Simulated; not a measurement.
# Single-point calculation, with input and output: Ti$_{8}$O (part 1 of 2)

System: Ti$_{8}$O (slab, 18 atoms in the cell).
Method: DFT PBE, scalar-relativistic, plane waves, PAW, no spin polarisation.

The structure derives from an entry of the Crystallography Open Database. It belongs to a series of runs on one base structure; here: (1 0 0) slab cut from the bulk. Figures and captions count atoms from 1; the log counts them from 0 in places.

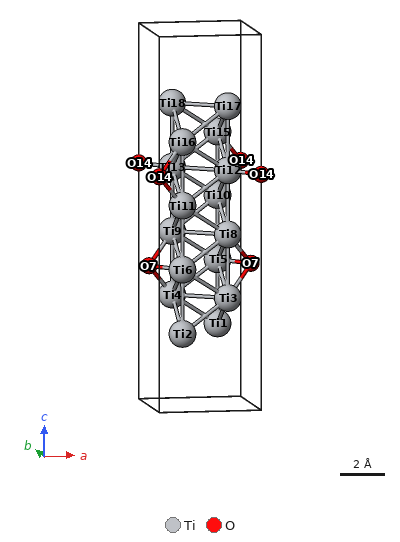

The input geometry (ball-and-stick view of the cell of the calculation, with the vacuum cut short, seen slightly off an axis; atoms are numbered from 1 in the order of the input). An atom can appear more than once, as a periodic image.

**Results in brief**

```tsv
quantity	value
outcome	converged
electrons treated	204
free energy	−41129.3315 eV
work function, top face	3.13 eV
work function, bottom face	3.13 eV
Fermi energy	4.679 eV
gap on the k-point mesh	none (metallic)
work function (upper face)	3.13 eV
largest force (length of the vector)	1.065 eV/Å
hardware	2 threads of Intel Xeon (Sapphire Rapids), 192 GiB of memory available, shared host
wall time	2.8 min (CPU time 5.4 min)
peak memory	2 GiB
```

**Notes**

The program warns: the exchange-correlation potential is rough where the density is thin.

**Input file**
```yaml
crystal:
  lattice:
    - [4.7492081154, 0.0, 0.0]
    - [0.0, 5.1148919682, 0.0]
    - [0.0, 0.0, 25.3552304524]
  atoms:
    - { symbol: Ti, position: [0.7397348326, 0.8344302408, 0.2957969565] }
    - { symbol: Ti, position: [0.2602651674, 0.1655697592, 0.2957969565] }
    - { symbol: Ti, position: [0.7397348326, 0.3344302408, 0.3547977095] }
    - { symbol: Ti, position: [0.2602651674, 0.6655697592, 0.3547977095] }
    - { symbol: Ti, position: [0.7397348326, 0.8311395184, 0.4126486665] }
    - { symbol: Ti, position: [0.2602651674, 0.1688604816, 0.4126486665] }
    - { symbol: O, position: [0.0, 0.5, 0.4126486665] }
    - { symbol: Ti, position: [0.7397348326, 0.3344302408, 0.4704996235] }
    - { symbol: Ti, position: [0.2602651674, 0.6655697592, 0.4704996235] }
    - { symbol: Ti, position: [0.7397348326, 0.8344302408, 0.5295003765] }
    - { symbol: Ti, position: [0.2602651674, 0.1655697592, 0.5295003765] }
    - { symbol: Ti, position: [0.7397348326, 0.3311395184, 0.5873513335] }
    - { symbol: Ti, position: [0.2602651674, 0.6688604816, 0.5873513335] }
    - { symbol: O, position: [0.0, 0.0, 0.5873513335] }
    - { symbol: Ti, position: [0.7397348326, 0.8344302408, 0.6452022905] }
    - { symbol: Ti, position: [0.2602651674, 0.1655697592, 0.6452022905] }
    - { symbol: Ti, position: [0.7397348326, 0.3344302408, 0.7042030435] }
    - { symbol: Ti, position: [0.2602651674, 0.6655697592, 0.7042030435] }
basis:
  ecutwfc: 420
kpoints:
  mp_grid: { grid: [7, 7, 1] }
hamiltonian:
  xc: pbe
scf:
  occupations: { method: gaussian, width: 0.1 }
output:
  forces: true
  stress: true
  eigenvalues: true
  write_density: true
  write_potential: true
  elf: true
  volumetric_format: npy
efield:
  axis: 3
  dipole_correction: true
  ramp_width: 0.04
```

Command:
```bash
dft run input.yaml --threads 2 --pin off --max-ram 5120MiB --backend cpu --events-out ev --progress --plain --runs-dir out
```

**Output**
```
Engine: dft, x86_64-unknown-linux-gnu
Pseudopotentials: kind: paw
Pseudopotential: Ti, paw, valence charge 12, recommended cutoff 420 eV (normal), Ti.paw
Pseudopotential: O, paw, valence charge 6, recommended cutoff 420 eV (normal), O.paw
Functional definition: PBE
  parameter kappa = 0.804
  parameter beta = 0.06672455060314922
  exchange = pbe_x(kappa = kappa, mu = beta*pi^2/3)
  correlation = pbe_c(beta = beta)
Crystal: 18 atoms, lattice volume = 615.921 Å³
Basis set: ecut = 420 eV, 12019 PW (Γ), exchange–correlation on 64×72×360 points (8 copies of the dense FFT grid, shifted against one another)
Bands: 123, of which v1, the nominal top of the filled ones, is band 102 counted from 1 (101 counted from 0)
Symmetry: 2 space group operations
k-points: 25 of 49
Non-local potential: Ti, projectors of the file, l = 0: 3, l = 1: 2, l = 2: 3, l = 3: 1
Non-local potential: O, projectors of the file, l = 0: 2, l = 1: 2, l = 2: 1
PAW form: soft (Blöchl's): semilocal exchange-correlation on the pseudo side does not see the compensation charge
PAW one-centre angular grid: Ti, 590 points (default); XC on 64 Gauss nodes
PAW one-centre angular grid: O, 110 points (default); XC on 64 Gauss nodes
Initial density: superposition of atomic densities (neutral atoms: chi_scale 0, normalization atom), corrected by the library's trained network
Initial wavefunctions: pseudopotential atomic-orbital guess
Functional: x = pbe(κ = 0.804, μ = 0.2195149727645171), c = pbe(β = 0.06672455060314922)
SCF iter   1: F=—  HF=-41129.471447 eV  |F-HF|=—  |Δ(HF+E_count)|=         —  Δρ=1.05e-2  dr2=5.43e0  ethr=1.77e-3  p=0.000 e·Å  D=2.30e-13 V/Å  ΔV_dip=-0.00 eV  dr2_dipole=4.72e-9  V_vac-E_F(+/−)=3.50/3.50 eV  ⟨swp⟩=8.6  Hψ=14533  notcnv=0
efield: sawtooth ramp at fractional position 0.9800 (placed from the atoms, in the widest stretch of the axis that holds none; the zero of the levels goes with the place), width 0.0400; the density the first Hamiltonian is built on has a dipole p = 0.000 e·Å; the dipole correction subtracts the counter field D = 2.30e-13 V/Å, which shifts the + side's vacuum level by -0.00 eV against the − side's; the planar-averaged density in the ramp window peaks in size at 7.2e-5 e/Å³
preconditioner: auto → LDOS  [metal: Δε(μ)=0.007 eV  Ē_g=3.085 eV  σ=0.100 eV  W_gap=0.04  n_scr=122 (ndim 8)  ℏωp=12.7 eV  f_vac=0.463  D(μ)=17.01/eV (n_scr^D=122)  β→1.0]
SCF iter   2: F=—  HF=-41129.418058 eV  |F-HF|=—  |Δ(HF+E_count)|=   5.34e-2  Δρ=9.76e-3  dr2=2.40e0  ethr=1.77e-3  p=0.000 e·Å  D=6.00e-6 V/Å  ΔV_dip=-0.00 eV  dr2_dipole=2.30e-9  V_vac-E_F(+/−)=3.10/3.10 eV  ⟨swp⟩=2.4  Hψ=4836  notcnv=0  defer=121
SCF iter   3: F=—  HF=-41129.337482 eV  |F-HF|=—  |Δ(HF+E_count)|=   8.06e-2  Δρ=2.44e-3  dr2=1.10e-1  ethr=1.18e-3  p=0.000 e·Å  D=2.57e-6 V/Å  ΔV_dip=-0.00 eV  dr2_dipole=4.29e-10  V_vac-E_F(+/−)=3.24/3.24 eV  ⟨swp⟩=2.0  Hψ=4248  notcnv=0  defer=126
SCF iter   4: F=—  HF=-41129.331874 eV  |F-HF|=—  |Δ(HF+E_count)|=   5.61e-3  Δρ=5.95e-4  dr2=4.71e-3  ethr=5.39e-5  p=0.000 e·Å  D=1.74e-6 V/Å  ΔV_dip=-0.00 eV  dr2_dipole=7.42e-11  V_vac-E_F(+/−)=3.19/3.19 eV  ⟨swp⟩=2.0  Hψ=4253  notcnv=0  defer=72
SCF iter   5: F=—  HF=-41129.331870 eV  |F-HF|=—  |Δ(HF+E_count)|=   4.45e-6  Δρ=4.02e-4  dr2=1.50e-3  ethr=2.31e-6  p=0.000 e·Å  D=1.08e-6 V/Å  ΔV_dip=-0.00 eV  dr2_dipole=1.20e-10  V_vac-E_F(+/−)=3.16/3.16 eV  ⟨swp⟩=3.0  Hψ=4172  notcnv=0  defer=72
SCF iter   6: F=—  HF=-41129.331832 eV  |F-HF|=—  |Δ(HF+E_count)|=   3.77e-5  Δρ=8.88e-5  dr2=1.48e-4  ethr=7.37e-7  p=0.000 e·Å  D=5.29e-7 V/Å  ΔV_dip=-0.00 eV  dr2_dipole=2.45e-11  V_vac-E_F(+/−)=3.14/3.14 eV  ⟨swp⟩=2.0  Hψ=3867  notcnv=0  defer=72
SCF iter   7: F=—  HF=-41129.331850 eV  |F-HF|=—  |Δ(HF+E_count)|=   1.74e-5  Δρ=2.93e-5  dr2=1.16e-5  ethr=7.24e-8  p=0.000 e·Å  D=1.69e-7 V/Å  ΔV_dip=-0.00 eV  dr2_dipole=4.18e-12  V_vac-E_F(+/−)=3.13/3.13 eV  ⟨swp⟩=2.2  Hψ=3898  notcnv=0  defer=72
SCF iter   8: F=—  HF=-41129.331533 eV  |F-HF|=—  |Δ(HF+E_count)|=   3.17e-4  Δρ=1.07e-5  dr2=1.45e-6  ethr=5.71e-9  p=0.000 e·Å  D=3.15e-8 V/Å  ΔV_dip=-0.00 eV  dr2_dipole=1.14e-12  V_vac-E_F(+/−)=3.13/3.13 eV  ⟨swp⟩=2.6  Hψ=3972  notcnv=0  defer=72
SCF iter   9: F=-41129.331534 eV  HF=-41129.331533 eV  |F-HF|=9.41e-8  |Δ(HF+E_count)|=   7.86e-7  Δρ=3.74e-6  dr2=9.33e-8  ethr=4.90e-11  p=-0.000 e·Å  D=-3.97e-9 V/Å  ΔV_dip=0.00 eV  dr2_dipole=9.25e-16  V_vac-E_F(+/−)=3.13/3.13 eV  ⟨swp⟩=24.2  Hψ=25930  notcnv=0
SCF 1 converged in 9 iterations: F = -41129.331534 eV  dr2 = 9.33e-8
  greatest PAW one-centre occupation: 0.999 electrons in one spin orbital (limit 2), on the Ti atom at site 10 (counted from 0), in its partial waves of l = 0
```

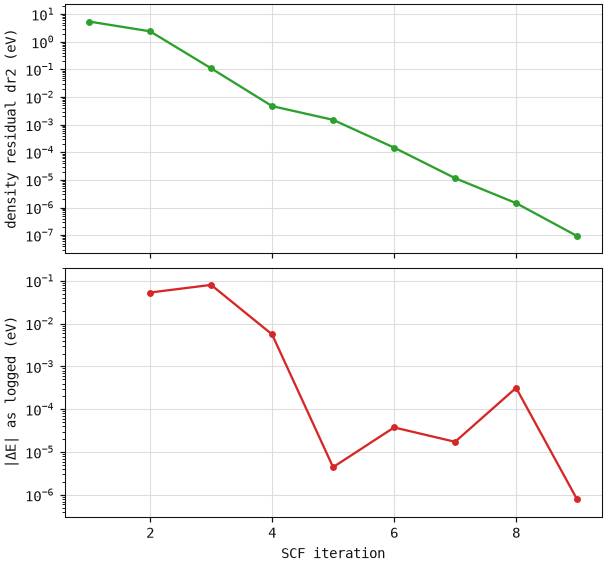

Convergence of the self-consistent field: density residual dr2 and size of the energy change against the SCF iteration. The residual falls at every step.

```
WARN: The output density's exchange-correlation potential varies sharply where the density is thin. Do not read a vacuum level from v_tot or v_xc, or from such a field of the output density. On a cell that repeats whose density bears no net charge and no dipole along the vacuum's axis use v_es (v_loc + v_h of the components); under efield.dipole_correction with no amplitude use v_es + v_field, which holds any external_charges[].barrier, or the levels of the report's work_function block, which leave it out; under a non-zero efield.amplitude the vacuum is tilted and has no level; on a cell that repeats and bears such a dipole with no correction it is tilted too, and efield.dipole_correction with no amplitude gives each side of its ramp a level where efield: is served; in a cell that repeats whose density bears a net charge (total_charge, or a fill off its count) it is curved and has none; of a slab under crystal.periodic whose density bears no net charge use v_es, which has a level on each side, short of where the two are joined; of another it falls or rises all the way out and has none; of a slab beside external_charges read slab_vacuum_level instead, which it has where they leave it neutral. The grid or the basis barely resolves most such structure, and the values can differ between equally converged runs; as a rule a tighter scf.convergence.dr2_threshold does not remove it. Where the density itself ripples (under the LDA too) a higher basis.ecutwfc lessens it. The files hold the spikes' plane waves up to the density's cutoff. Files: v_tot_of_output_density and the like, and their columns of v_z.tsv (output.write_potential); v_xc_of_output_density and the like, and their columns of v_comp_z.tsv (output.write_potential_components). Measured: with its Gaussian average of σ = 0.25 Å subtracted twice, the exchange-correlation potential is over 0.1 eV at 1946 of the grid points where the equally averaged density (valence and model cores) is under 1e-3 e/Å³, and 0.856 eV at the most among them, at an averaged density of 1.4e-7 e/Å³. The input density's (outcome.potential() and, of a run that writes arrays, v_tot and v_xc) is over 0.1 eV, so measured, at 260 points of its own thin density, 0.185 eV at the most. See output.write_potential in the manual, Limitations
SCF converged after 9 iterations
Free energy (F): -41129.331534 eV
Harris-Foulkes:  -41129.331533 eV  (|F-HF|=9.41e-8)
Internal energy: -41129.238779 eV  (E = F + TS)
E sigma→0 (E₀):  -41129.285156 eV
Entropy (-TS):   -0.092755 eV (-5.153 meV/atom)
Fermi energy:    4.678747 eV
Dipole field:    D = -0.000000 V/Å  (p = -0.000000 e·Å, saw-weighted, corrected)
Work function:   Φ+ = 3.1284 eV   Φ− = 3.1284 eV
Levels:          The Fermi level and band energies are counted from a zero that moves with the ramp; work functions are not
--- Per-component energies (eV) ---
  E_band       = -4297.874420
  E_kinetic    = 4693.680668
  E_local      = -207203.925353  (includes V_loc(G=0)·N_el)
  E_nonlocal   = 228.015973
  E_hartree    = 101458.324177
  E_xc         = -1698.697144
  E_vxc        = -2128.267233  (∫ρ·V_xc dr)
  E_paw        = -17077.013376  (= ΣΔE_a)
  E_vpaw       = -2804.012145  (= ΣTr[D̂ρ^β])
  E_aug_tail   = 0.006611  (compensation charges beyond the density's cutoff)
  E_efield     = 0.000000  (sawtooth field / dipole correction)
  E_vefield    = 0.000000  (∫n·V_field dr)
  E_ewald      = 78470.369664
  E_smearing   = -0.092755  (= −TS)
  E_closure    = 0.000000  (closes the sum)
  Σ components = -41129.331534   (vs F -41129.331534, Δ=0.00e0)
--- Forces (eV/Å), atoms counted from 1 ---
  atom   1  Ti     0.11514441    -0.74994100     0.74729995
  atom   2  Ti    -0.11514441     0.74994100     0.74729995
  atom   3  Ti     0.26965381     0.17161776    -0.46798706
  atom   4  Ti    -0.26965381    -0.17161776    -0.46798706
  atom   5  Ti     0.15068375    -0.08839541    -0.25178161
  atom   6  Ti    -0.15068375     0.08839541    -0.25178161
  atom   7  O      0.00000000     0.00000000     0.05989743
  atom   8  Ti    -0.00510217    -0.04999609    -0.05248859
  atom   9  Ti     0.00510217     0.04999609    -0.05248859
  atom  10  Ti    -0.00510423    -0.04999604     0.05248810
  atom  11  Ti     0.00510423     0.04999604     0.05248810
  atom  12  Ti     0.15068154    -0.08839353     0.25178070
  atom  13  Ti    -0.15068154     0.08839353     0.25178070
  atom  14  O      0.00000000     0.00000000    -0.05989832
  atom  15  Ti     0.26965194     0.17161617     0.46798902
  atom  16  Ti    -0.26965194    -0.17161617     0.46798902
  atom  17  Ti     0.11514408    -0.74994024    -0.74729952
  atom  18  Ti    -0.11514408     0.74994024    -0.74729952
  max |Σ_I F_I| component: 1.07e-6 eV/Å
--- Stress (GPa, compression-positive) ---
       -2.424580      -0.018731       0.000000
       -0.018731      -2.340254       0.000000
        0.000000       0.000000      -1.680968
  P = ⅓ Tr σ = -2.1486 GPa (-21.486 kbar)
--- Band table (eV; the first three rows and the last of 25) ---
```
